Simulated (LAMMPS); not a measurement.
System: VAu₄, space group I4/m (No. 87).

Input file:
```
units metal
atom_style atomic
boundary p p p
atom_modify map array
read_data data.VAu4
pair_style meam
pair_coeff * * library.meam Au V NULL Au V
neighbor 2.0 bin
neigh_modify every 1 delay 0 check yes one 10000 page 200000
thermo_style custom step temp pe ke etotal press pxx pyy pzz pyz pxz pxy lx ly lz xy xz yz fmax
thermo_modify norm no format float %.10g
thermo 1
dump d all custom 1 dump.txt id type xsu ysu zsu fx fy fz
dump_modify d sort id format float %.9g
run 0
undump d
thermo 0
thermo_style custom step pe press vol pxx pyy pzz pyz pxz pxy fmax
thermo_modify norm no format float %.10g
change_box all x scale 0.979586108716 y scale 0.979586108716 z scale 0.979586108716 xy final $(xy*0.979586108716) xz final $(xz*0.979586108716) yz final $(yz*0.979586108716) remap units box
run 0
print "eos $(vol/atoms:%.8f) $(pe/atoms:%.9f) $(press:%.4f)"
change_box all x scale 1.007042485551 y scale 1.007042485551 z scale 1.007042485551 xy final $(xy*1.007042485551) xz final $(xz*1.007042485551) yz final $(yz*1.007042485551) remap units box
run 0
print "eos $(vol/atoms:%.8f) $(pe/atoms:%.9f) $(press:%.4f)"
change_box all x scale 1.006896769663 y scale 1.006896769663 z scale 1.006896769663 xy final $(xy*1.006896769663) xz final $(xz*1.006896769663) yz final $(yz*1.006896769663) remap units box
run 0
print "eos $(vol/atoms:%.8f) $(pe/atoms:%.9f) $(press:%.4f)"
change_box all x scale 1.006756961724 y scale 1.006756961724 z scale 1.006756961724 xy final $(xy*1.006756961724) xz final $(xz*1.006756961724) yz final $(yz*1.006756961724) remap units box
run 0
print "eos $(vol/atoms:%.8f) $(pe/atoms:%.9f) $(press:%.4f)"
change_box all x scale 1.006622709560 y scale 1.006622709560 z scale 1.006622709560 xy final $(xy*1.006622709560) xz final $(xz*1.006622709560) yz final $(yz*1.006622709560) remap units box
run 0
print "eos $(vol/atoms:%.8f) $(pe/atoms:%.9f) $(press:%.4f)"
change_box all x scale 1.006493688448 y scale 1.006493688448 z scale 1.006493688448 xy final $(xy*1.006493688448) xz final $(xz*1.006493688448) yz final $(yz*1.006493688448) remap units box
run 0
print "eos $(vol/atoms:%.8f) $(pe/atoms:%.9f) $(press:%.4f)"
change_box all x scale 1.006369598483 y scale 1.006369598483 z scale 1.006369598483 xy final $(xy*1.006369598483) xz final $(xz*1.006369598483) yz final $(yz*1.006369598483) remap units box
run 0
print "eos $(vol/atoms:%.8f) $(pe/atoms:%.9f) $(press:%.4f)"
```

Launched with:
```bash
lmp -in in.lammps -log none -nocite
```

Method: interatomic potential or force field; energies at scaled volumes of the given cell, shape and fractions fixed unless a setting frees them, counted from the fit's minimum, third-order Birch-Murnaghan fit (LAMMPS 22 Jul 2025 update 4). All runs: no spin-orbit coupling.

- method: MEAM
- potentials: library.meam

Describe the result: the energy and pressure against volume. The volume takes the values 15.96, 16.30, 16.64, 16.98, 17.32, 17.66, 18.00 Å³/atom.

A third-order Birch–Murnaghan fit gives V0 = 16.02 Å³/atom, B0 = 173 GPa and B′ = 5.2. The energy rises from 0 meV/atom at volume 15.96 Å³/atom to 103 meV/atom at 18.00 Å³/atom. The pressure falls from 0.67 GPa at volume 15.96 Å³/atom to −14.85 GPa at 18.00 Å³/atom, and changes sign near 16.03 Å³/atom.

```
volume (Å³/atom)  energy (meV/atom)  pressure (GPa)
           15.96                  0            0.67
           16.30                  3           -2.84
           16.64                 12           -5.92
           16.98                 27           -8.62
           17.32                 48          -10.98
           17.66                 74          -13.05
           18.00                103          -14.85
```

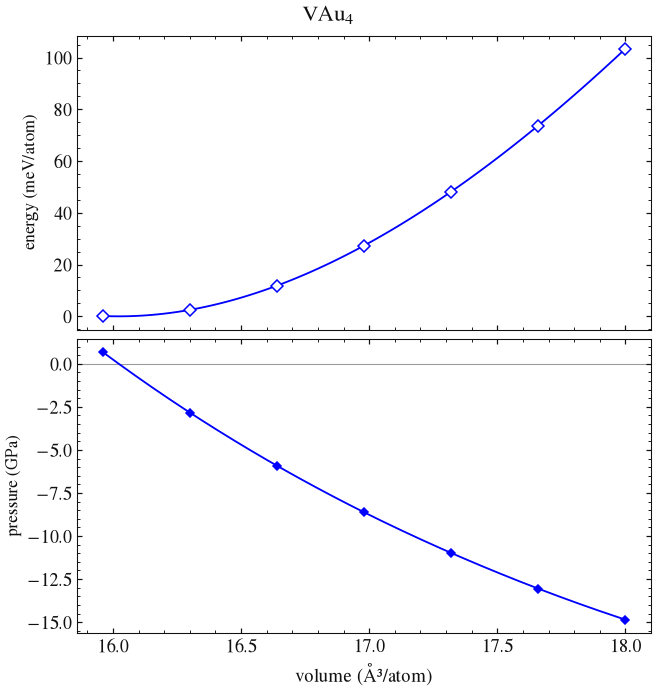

Keep in mind: cross terms by mixing rule; the fit and the printed pressures don't fully agree, or the minimum lies near the end of the range; shape and atomic fractions are frozen while scaling, which makes layered, chain and framework solids too stiff.

The LAMMPS run behind this took 0.12 s (wall time) on one thread of Arm Neoverse N1. The host was shared with other jobs, which can slow a run.
